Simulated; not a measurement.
## Energy of InGaP$_{2}$ along a shift of atoms along one path

System: InGaP$_{2}$ (P1, 4 atoms in the cell).
Method: DFT r2SCAN, scalar-relativistic, plane waves, PAW, no spin polarisation.

The 8 runs differ only in the geometry, by a shift of atoms along one path in a fixed cell. The shift s is measured from run 5: Ga2 moves along the Cartesian direction (0.71, 0.71, 0.00), and In1, P3 and P4 with it in fixed proportion. The structure derives from a Materials Project entry.

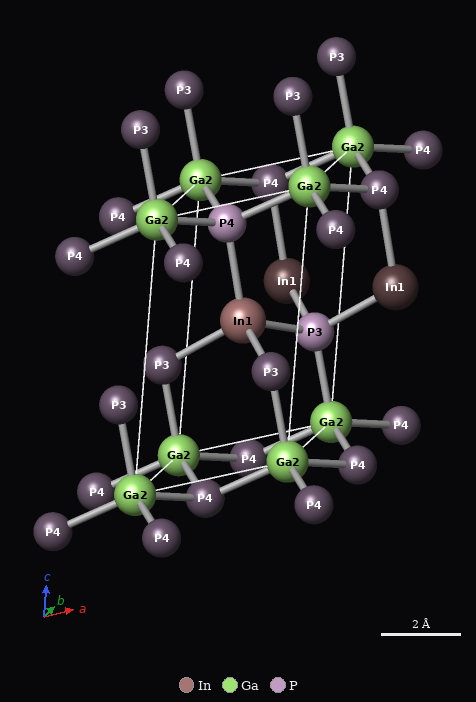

Figure 1. The structure of run 5 (ball-and-stick view of the reduced cell, seen slightly off an axis; neighbours outside the cell are drawn fainter; atoms are numbered from 1 in the order of the input). An atom can appear more than once, as a periodic image.

## Input of run 5
```yaml
crystal:
  lattice:
    - [2.0273717651, 1.1705036343, 6.6343427726]
    - [-2.0273717651, 1.1705036343, 6.6343427726]
    - [0.0, -2.3410072687, 6.6343427726]
  atoms:
    - { symbol: In, position: [0.4944720839, 0.5017943841, 0.504474532] }
    - { symbol: Ga, position: [0.0084712241, -0.0019921768, -0.0058220473] }
    - { symbol: P, position: [0.1149548673, 0.1208129608, 0.1229571719] }
    - { symbol: P, position: [0.6374093837, 0.6279614077, 0.6245032085] }
basis:
  ecutwfc: 500
kpoints:
  mp_grid: { grid: [12, 12, 12] }
hamiltonian:
  xc: r2scan
scf:
  occupations: { method: gaussian, width: 0.05 }
output:
  forces: true
  stress: true
  eigenvalues: true
```

Command:
```bash
dft run input.yaml --threads 2 --pin off --max-ram 5120MiB --backend cpu --events-out ev --progress --plain --runs-dir out
```

Run 6 differs from it as follows:
```diff
-    - { symbol: In, position: [0.4944720839, 0.5017943841, 0.504474532] }
-    - { symbol: Ga, position: [0.0084712241, -0.0019921768, -0.0058220473] }
-    - { symbol: P, position: [0.1149548673, 0.1208129608, 0.1229571719] }
-    - { symbol: P, position: [0.6374093837, 0.6279614077, 0.6245032085] }
+    - { symbol: In, position: [0.4886971679, 0.5033417682, 0.5087020639] }
+    - { symbol: Ga, position: [0.0167234481, -0.0042033535, -0.0118630946] }
+    - { symbol: P, position: [0.1103347345, 0.1220509217, 0.1263393438] }
+    - { symbol: P, position: [0.6448607675, 0.6259648155, 0.619048417] }
```

## Results, with one run withheld

```csv
run,shift s of Ga2 (Å),"free energy per atom, from the lowest run given (meV)",pressure (GPa),gap on the mesh (eV),force along the path (eV/Å)
1,−0.1500,4.94,−2.02,0.95,0.355
2,−0.1200,2.62,−1.99,0.95,0.264
3,−0.0900,0.98,−1.96,0.95,0.175
4,−0.0600,0.00,−1.94,0.95,0.087
5,0.0000,0.00,−1.94,0.94,−0.087
6,0.0300,?,?,?,?
7,0.0600,2.61,−1.99,0.94,−0.262
8,0.0900,4.92,−2.02,0.94,−0.352
```

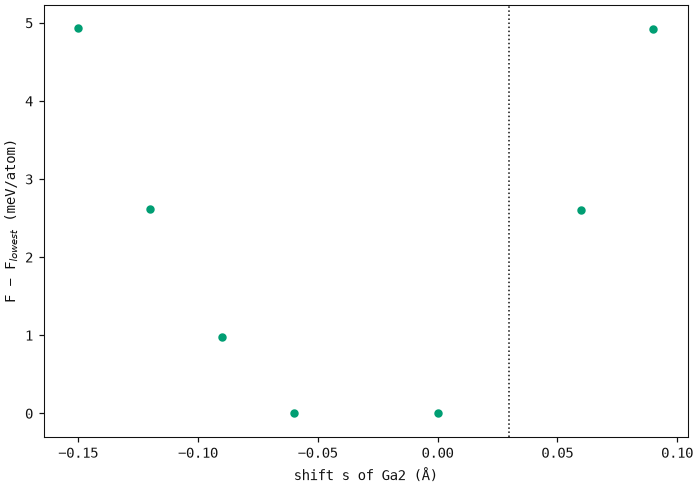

Figure 2. Free energy per atom of the runs given; the dotted line marks run 6.

What should run 6 give?

A cubic polynomial in the coordinate, fitted to the 7 runs given, misses them by at most 0.01 meV per atom. With x = s + 0.0386, it reads F = −0.30677 − 6.2739 x + 365.35 x² − 6.5615 x³ (meV per atom). At run 6 it gives 0.98 meV per atom, and the run itself gives 0.98. The slope of the fit gives a force −dF/ds of −0.175 eV/Å along the path (summed over the atoms that move), and the printed forces give −0.174 eV/Å. The fit has its minimum at s = −0.0300 Å.

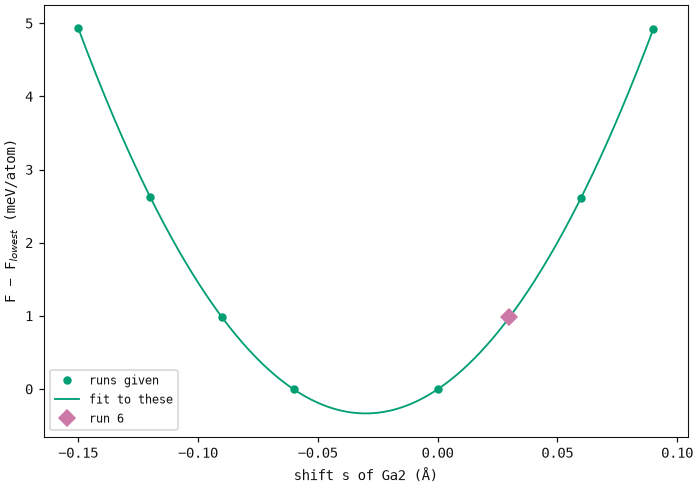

Figure 3. The fit and the withheld run.

## Output, shortened to warnings, some set-up lines, iterations and results (run 6)
```
Basis set: ecut = 500 eV, 2437 PW (Γ), FFT grids on a1−a3, a2−a3, a3, exchange–correlation on 120×120×216 points (64 copies of the dense FFT grid, shifted against one another)
Symmetry: 1 space group operations
k-points: 868 of 1728 (time reversal used)
Initial density: superposition of atomic densities (neutral atoms: chi_scale 0, normalization atom), corrected by the library's trained network
[...]
SCF iter   1: F=—  HF=-10922.025212 eV  |F-HF|=—  |Δ(HF+E_count)|=         —  Δρ=7.69e-3  dr2=3.95e-2  dr2_τ=1.67e-2  ethr=1.77e-3  ⟨swp⟩=6.3  Hψ=101717  notcnv=0
SCF iter   2: F=—  HF=-10922.036467 eV  |F-HF|=—  |Δ(HF+E_count)|=   1.13e-2  Δρ=2.32e-3  dr2=3.73e-3  dr2_τ=1.96e-4  ethr=1.10e-4  ⟨swp⟩=2.4  Hψ=45992  notcnv=0
SCF iter   3: F=—  HF=-10922.036010 eV  |F-HF|=—  |Δ(HF+E_count)|=   4.57e-4  Δρ=1.63e-3  dr2=1.40e-3  dr2_τ=2.73e-5  ethr=1.03e-5  ⟨swp⟩=2.0  Hψ=34196  notcnv=0
SCF iter   4: F=—  HF=-10922.036115 eV  |F-HF|=—  |Δ(HF+E_count)|=   1.05e-4  Δρ=3.51e-4  dr2=1.15e-4  dr2_τ=3.50e-6  ethr=3.89e-6  ⟨swp⟩=2.5  Hψ=34834  notcnv=0
SCF iter   5: F=—  HF=-10922.036140 eV  |F-HF|=—  |Δ(HF+E_count)|=   2.48e-5  Δρ=7.49e-5  dr2=6.92e-6  dr2_τ=3.34e-7  ethr=3.19e-7  ⟨swp⟩=2.8  Hψ=35731  notcnv=0
SCF iter   6: F=—  HF=-10922.036143 eV  |F-HF|=—  |Δ(HF+E_count)|=   3.76e-6  Δρ=1.80e-5  dr2=6.27e-7  dr2_τ=1.94e-8  ethr=1.92e-8  ⟨swp⟩=2.2  Hψ=29962  notcnv=0
SCF iter   7: F=-10922.036143 eV  HF=-10922.036143 eV  |F-HF|=7.04e-9  |Δ(HF+E_count)|=   1.54e-7  Δρ=5.39e-6  dr2=3.19e-8  dr2_τ=2.07e-9  ethr=2.78e-10  ⟨swp⟩=8.4  Hψ=104194 …
SCF 1 converged in 7 iterations: F = -10922.036143 eV  dr2 = 3.19e-8
SCF converged after 7 iterations
Free energy (F): -10922.036143 eV
Harris-Foulkes:  -10922.036143 eV  (|F-HF|=7.04e-9)
Internal energy: -10922.036143 eV  (E = F + TS)
E sigma→0 (E₀):  -10922.036143 eV
Fermi energy:    6.935138 eV
--- Per-component energies (eV) ---
  E_band       = -143.885604
  E_kinetic    = 496.186754
  E_local      = -3668.383434  (includes V_loc(G=0)·N_el)
  E_nonlocal   = 862.150430
  E_hartree    = 1600.458938
  E_xc         = -378.624129
  E_vxc        = -294.176048  (∫ρ·V_xc dr)
  E_paw        = -7341.869232  (= ΣΔE_a)
  E_vpaw       = -756.756412  (= ΣTr[D̂ρ^β])
  E_aug_tail   = -0.000032  (compensation charges beyond the density's cutoff)
  E_vtau       = 16.180041  (kinetic-family band-sum trace: ∫τ·v_τ [+ j·A + Jᵃ·Aᵃ] dr)
  E_ewald      = -2492.086230
  E_core_change = 0.130792  (= ΣΔE_core)
  E_smearing   = -0.000000  (= −TS)
  E_closure    = 0.000000  (closes the sum)
  Σ components = -10922.036143   (vs F -10922.036143, Δ=0.00e0)
--- Forces (eV/Å), atoms counted from 1 ---
  atom   1  In     0.06028771     0.06134739     0.04109456
  atom   2  Ga    -0.05382887    -0.05329859     0.05417140
  atom   3  P      0.01431236     0.01352045    -0.03939656
  atom   4  P     -0.02077058    -0.02156854    -0.05588425
  max |Σ_I F_I| component: 1.49e-5 eV/Å
--- Stress (GPa, compression-positive) ---
       -2.030752      -0.083076       0.071716
       -0.083076      -1.888150       0.081529
        0.071716       0.081529      -1.959237
  P = ⅓ Tr σ = -1.9594 GPa (-19.594 kbar)
```

Run times: 8 timed runs behind this (r2SCAN single point; inputs of 4 atoms) needed 2 to 2.7 min of wall time each (median 2.4 min), on 2 threads of virtual AMD Turin (Zen 5). The hosts were shared with other jobs. The program was a development build.
